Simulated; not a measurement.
Consider InSb.

```yaml
crystal:
  lattice:
    - [6.15037, 0.00000, 0.00000]
    - [0.00000, 6.15037, 0.00000]
    - [0.00000, 0.00000, 6.15037]
  atoms:
    - { symbol: In, position: [0.00000, 0.00000, 0.00000] }
    - { symbol: In, position: [0.50000, 0.50000, 0.00000] }
    - { symbol: In, position: [0.50000, 0.00000, 0.50000] }
    - { symbol: In, position: [0.00000, 0.50000, 0.50000] }
    - { symbol: Sb, position: [0.50000, 0.00000, 0.00000] }
    - { symbol: Sb, position: [0.00000, 0.50000, 0.00000] }
    - { symbol: Sb, position: [0.00000, 0.00000, 0.50000] }
    - { symbol: Sb, position: [0.50000, 0.50000, 0.50000] }
```

Space group Fm-3m; a structure from a database of computed crystals, not necessarily the ambient phase; PAW files of the earlier set (soft_1).

The calculation used DFT PBE, scalar-relativistic, plane waves, PAW.

> Predict the valence pseudo-density and electron localisation function between the atoms.

In–Sb (3.08 Å): ρ at the midpoint is about 0.23 e/Å³; the ELF is about 0.50 at the midpoint: no localised pair shows between them.

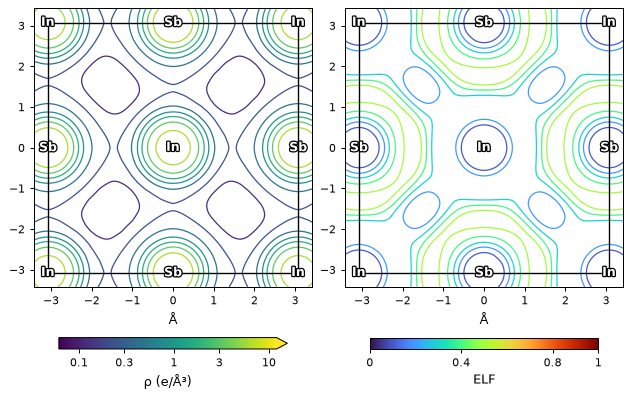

Computed valence pseudo-density and electron localisation function on the (100) plane of the conventional cell, in this order. 

The density is the valence pseudo-density of a PAW calculation; it isn't the true density close to the nuclei.

Time and hardware: a run of the PBE single point behind this (2 atoms in its input) needed 9.4 s of wall time on one thread of Arm Neoverse N1, with a peak memory of 0.35 GiB. Command: `dft run input.yaml --threads 1 --pin off --max-ram 2048MiB --backend cpu --events-out ev --progress --plain --runs-dir out`. The host was shared, and the program was a development build.
